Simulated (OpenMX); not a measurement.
## MoSi2: 7 runs along one coordinate

System: MoSi2 (3 atoms in the cell).
Method: Kohn-Sham DFT of a periodic cell, LDA, OpenMX 2013 LDA set, no spin polarisation (OpenMX 3.8.5).

The 7 runs differ only in the geometry, by an even scaling of the cell at fixed fractional positions. The structure derives from an entry of the Crystallography Open Database.

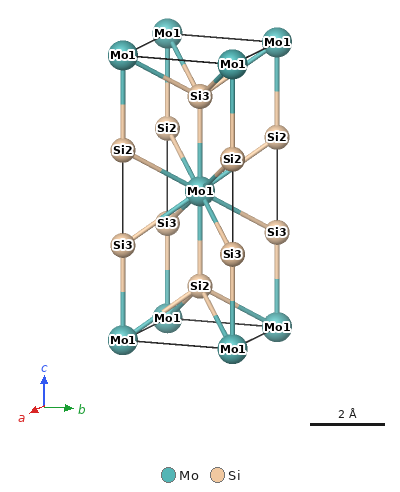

Figure 1. The structure of run 4 (ball-and-stick view of the cell 2 times as large as that of the calculation, set on its symmetry axes, seen slightly off an axis; atoms are numbered from 1 in the order of the input). An atom can appear more than once, as a periodic image.

## Input of run 4
```
System.CurrrentDirectory             ./
System.Name                          Si2Mo
DATA.PATH                            ./DFT_DATA13
level.of.stdout                      1
level.of.fileout                     0
Species.Number                       2
<Definition.of.Atomic.Species
  Mo  Mo7.0-s3p2d2           Mo_CA13
  Si  Si7.0-s2p2d1           Si_CA13
Definition.of.Atomic.Species>

Atoms.Number                         3
Atoms.SpeciesAndCoordinates.Unit     FRAC
<Atoms.SpeciesAndCoordinates
    1  Mo    0.0000000000    0.0000000000    0.0000000000   7.000  7.000
    2  Si    0.6670000000    0.6670000000    0.0000000000   2.000  2.000
    3  Si    0.3330000000    0.3330000000    0.0000000000   2.000  2.000
Atoms.SpeciesAndCoordinates>

Atoms.UnitVectors.Unit               Ang
<Atoms.UnitVectors
    -1.6000000000    1.6000000000    3.9305000000
     1.6000000000   -1.6000000000    3.9305000000
     1.6000000000    1.6000000000   -3.9305000000
Atoms.UnitVectors>

scf.XcType                           LDA
scf.SpinPolarization                 off
scf.ElectronicTemperature            580.226
scf.energycutoff                     400.0
scf.maxIter                          100
scf.EigenvalueSolver                 band
scf.Kgrid                            13 13 13
scf.Mixing.Type                      rmm-diisk
scf.Init.Mixing.Weight               0.05
scf.Min.Mixing.Weight                0.001
scf.Max.Mixing.Weight                0.3
scf.Mixing.History                   25
scf.Mixing.StartPulay                8
scf.criterion                        1.0e-8
scf.stress.tensor                    on
MD.Type                              nomd
Band.dispersion                      on
Band.Nkpath                          11
<Band.kpath
   13   0.000000  0.000000  0.000000    0.000000  0.000000  0.500000  G X
    4   0.000000  0.000000  0.500000   -0.082854  0.082854  0.500000  X Y
    8  -0.082854  0.082854  0.500000   -0.291427  0.291427  0.291427  Y S
   11  -0.291427  0.291427  0.291427    0.000000  0.000000  0.000000  S G
    7   0.000000  0.000000  0.000000    0.500000  0.500000 -0.500000  G Z
    8   0.500000  0.500000 -0.500000    0.291427  0.708573 -0.291427  Z S1
    4   0.291427  0.708573 -0.291427    0.000000  0.500000  0.000000  S1 N
    9   0.000000  0.500000  0.000000    0.250000  0.250000  0.250000  N P
    4   0.250000  0.250000  0.250000    0.500000  0.500000 -0.082854  P Y1
   11   0.500000  0.500000 -0.082854    0.500000  0.500000 -0.500000  Y1 Z
    4   0.000000  0.000000  0.500000    0.250000  0.250000  0.250000  X P
Band.kpath>
```

Command:
```bash
openmx Si2Mo.dat -nt 1 > Si2Mo.std
```

Run 3 has the same physical settings and fractional positions; its lattice vectors (Å) are:
```
  -1.589261    1.589261    3.904120
   1.589261   -1.589261    3.904120
   1.589261    1.589261   -3.904120
```

## Results, with one run withheld

| run | volume per atom (Å³) | free energy per atom, from the lowest run given (meV) |
| --- | --- | --- |
| 1 | 12.611 | 12.06 |
| 2 | 12.879 | 0.00 |
| 3 | 13.148 | ? |
| 4 | 13.416 | 0.58 |
| 5 | 13.684 | 11.58 |
| 6 | 13.953 | 28.68 |
| 7 | 14.221 | 51.17 |

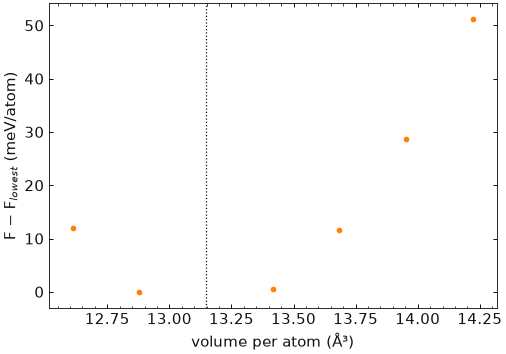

Figure 2. Free energy per atom of the runs given; the dotted line marks run 3.

Fit the runs given and predict run 3.

A cubic polynomial in V^(−2/3) (the Birch–Murnaghan form), fitted to the 6 runs given, misses them by at most 0.03 meV per atom. With x = V^(−2/3) − 0.17690 Å⁻², it reads F = 1.3286 − 3525.6 x + 6.3419e+05 x² + 1.0063e+06 x³ (meV per atom). At run 3 it gives −3.54 meV per atom, and the run itself gives −3.49. The fit has its minimum at 13.132 Å³ per atom, where V d²F/dV² gives 225 GPa. Cell shape and fractional positions are held, so this is the stiffness under even scaling; the relaxed bulk modulus wasn't computed.

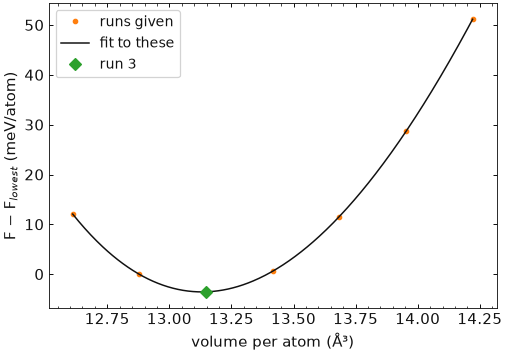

Figure 3. The fit and the withheld run.

## Some lines of the output (run 3)
```
[...]
  Cell_Volume =    266.176886189088 (Bohr^3)
        Total energy (Hartree) at MD = 1
   kloop=0
   kloop=1
   kloop=1098
```

Notes: With a small basis of atomic orbitals these values can differ much from converged plane-wave results.

Wall-clock times with 3 atoms in the input: LDA single point (6 runs), 3.7 to 4.1 min each; LDA band structure, 4.1 min. They ran on one thread of AMD EPYC 7R43 (Zen 3). The times give a sense of scale, and aren't a controlled comparison. The hosts were shared, so the times are rough.
